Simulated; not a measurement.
Read the following structure.

```
C Si
1.0
    -4.21756    0.00000    0.00000
     0.00000    0.00000    4.34800
     0.00000    4.21756    0.00000
C Si
4 4
Direct
  0.25000 0.25000 0.25000
  0.75000 0.25000 0.75000
  0.75000 0.75000 0.25000
  0.25000 0.75000 0.75000
  0.00000 0.00000 0.00000
  0.50000 0.00000 0.50000
  0.50000 0.50000 0.00000
  0.00000 0.50000 0.50000
```

> Give a crystallographic description of this input.

The stoichiometry is SiC. Strictly the space group is I-4m2 (No. 119, within 0.01 Å). It is a distorted form of a face-centred cubic structure, space group F-43m (No. 216) within 0.25 Å: zinc blende (sphalerite type). Counting shared atoms by their share gives 4 Si, 4 C, or 8 atoms. Each C has four Si in a tetrahedral arrangement at 1.85 Å. Si bonds to four C in a tetrahedral arrangement at 1.85 Å. The bonds build a three-dimensional framework.

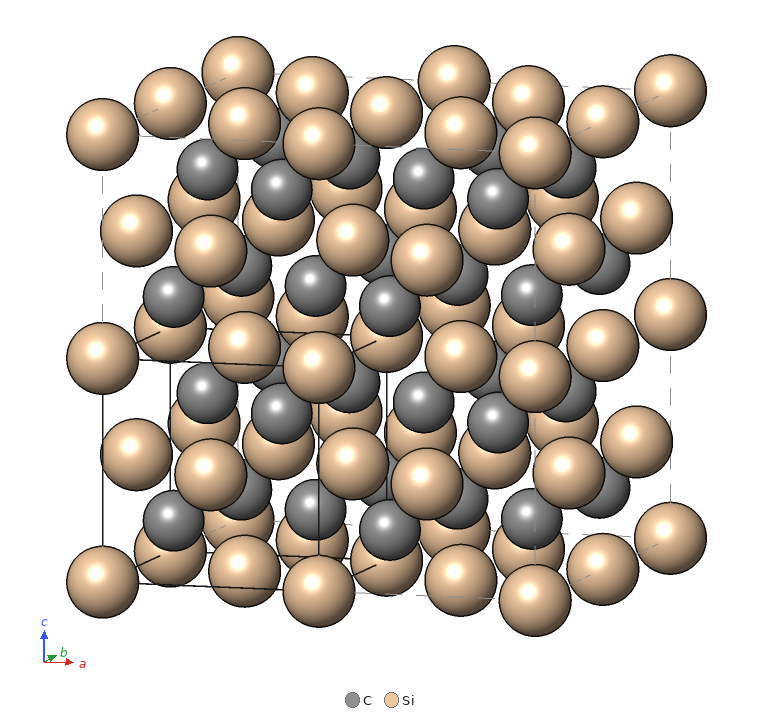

Figure: spheres-only view slightly off an axis. The picture spans 2×2×2 cells, one drawn cell (a repeat of the simulation cell) being drawn with solid lines.

The starting point was a structure as deposited in the Crystallography Open Database. The cell was then strained or its atoms displaced on purpose. It was run through an electronic-structure code as a DFT input.

At this level of theory the run's own cell isn't at rest (compressed, at 21 GPa), so its distances can differ from those at equilibrium, the more so the softer the solid.

The run behind this (2 atoms in its input) needed 86 s of wall time on one thread of Arm Neoverse V1, with a peak memory of 0.66 GiB. The command was `dft run input.yaml --threads 1 --pin off --max-ram 2048MiB --backend cpu --events-out ev --progress --plain --runs-dir out`. The host was shared, so the time is rough. The program was a development build.
